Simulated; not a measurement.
```xyz
12
Lattice="6.3724 0.0000 0.0000 0.0000 6.3724 0.0000 0.0000 0.0000 6.3724" Properties=species:S:1:pos:R:3 pbc="T T T"
In    1.5931    1.5931    1.5931
In    4.7793    4.7793    1.5931
In    4.7793    1.5931    4.7793
In    1.5931    4.7793    4.7793
In    4.7793    1.5931    1.5931
In    1.5931    4.7793    1.5931
In    1.5931    1.5931    4.7793
In    4.7793    4.7793    4.7793
Pt    0.0000    0.0000    0.0000
Pt    3.1862    3.1862    0.0000
Pt    3.1862    0.0000    3.1862
Pt    0.0000    3.1862    3.1862
```

Space group Fm-3m.

All numbers below come from DFT PBEsol, scalar-relativistic, plane waves, PAW.

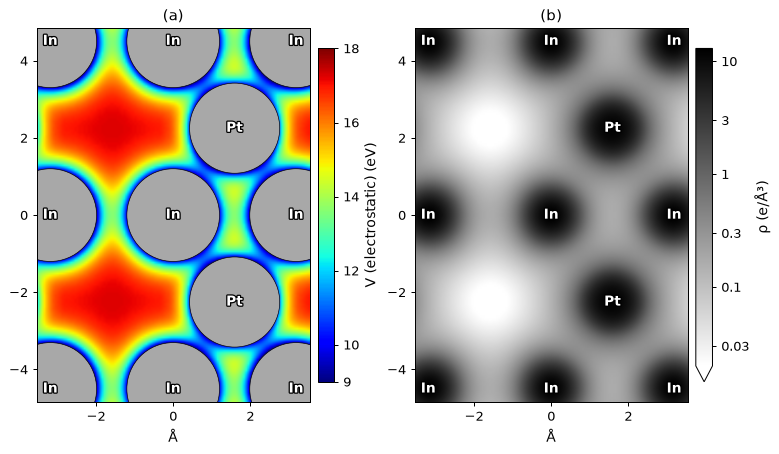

In$_{2}$Pt. (a) electrostatic potential (local pseudopotential plus Hartree) felt by an electron; (b) valence electron density on the (110) plane of the conventional cell. Grey discs cover the atomic cores in the potential map.

Question: What do the fields say about this system?

Answer: The plane passes through In and Pt nuclei.
In–Pt (2.76 Å): ρ at the midpoint is about 0.35 e/Å³.
Between the atoms the lowest density in this plane is 0.02 e/Å³.
Outside the cores the potential energy rises away from the atoms and is highest about 2.7 Å from the nearest atoms; its zero is arbitrary.

Run time: the PBEsol cell relaxation behind this (3 atoms in its input) took 61 s (wall time) on one thread of Arm Neoverse N1, with a peak memory of 0.42 GiB. Command: `dft run input.yaml --threads 1 --pin off --max-ram 2560MiB --backend cpu --events-out ev --progress --plain --runs-dir out`. The host was shared, so the time is rough. The program was a development build.
